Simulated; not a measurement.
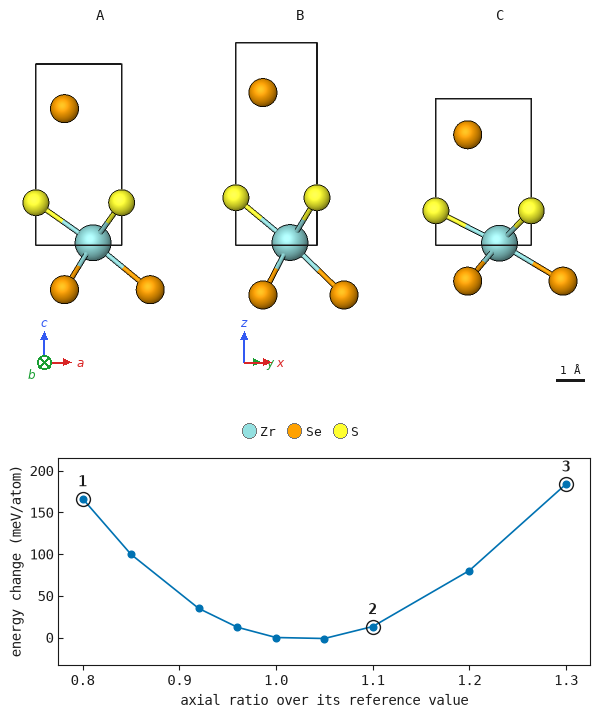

Solid ZrSeS (P3m1): the ratio of the cell's length along z to its lengths across, counted as 1 for the reference, is changed at fixed volume (a c/a path), with the atoms kept at their fractional coordinates. x, y and z are the Cartesian axes of the input. The frames are shuffled; the numbered points of the plot belong to them. The picture is a ball-and-stick view of the cell of the calculation, repeated 1 × 2 × 1 with one cell outlined, seen along the b axis.

Level of theory: DFT PBEsol, scalar-relativistic, plane waves, PAW. (plane-wave cutoff 420 eV; k-point mesh 9 × 9 × 6; occupations gaussian; smearing width 0.05 eV; no spin polarisation). Energies (free energies at the smearing named) are counted from the cell as listed in its source, which wasn't relaxed.

Question: Which frame belongs to which numbered point?

Answer: Point 1 is frame C (the relative ratio 0.80, 166.4 meV/atom); 2 is frame A (the relative ratio 1.10, 13.2 meV/atom); 3 is frame B (the relative ratio 1.30, 184.1 meV/atom). Of the computed points the lowest is at the relative ratio 1.05, −1.2 meV/atom. The unrelaxed reference is under a pressure of −2.5 GPa. The distortion keeps the space group P3m1. At the relative ratio 1.30 the cell of the drawing goes a 3.750 → 3.436 Å, b 3.750 → 3.436 Å, c 6.235 → 7.427 Å. The band gap on the mesh, 0.65 eV in the reference, closes at 1.20, 1.30.

Time and hardware: 9 of the runs behind this (PBEsol single point; inputs of 3 atoms) took 14 to 17 s of wall time each (median 16 s), on one thread (processor not recorded). The program was a development build.
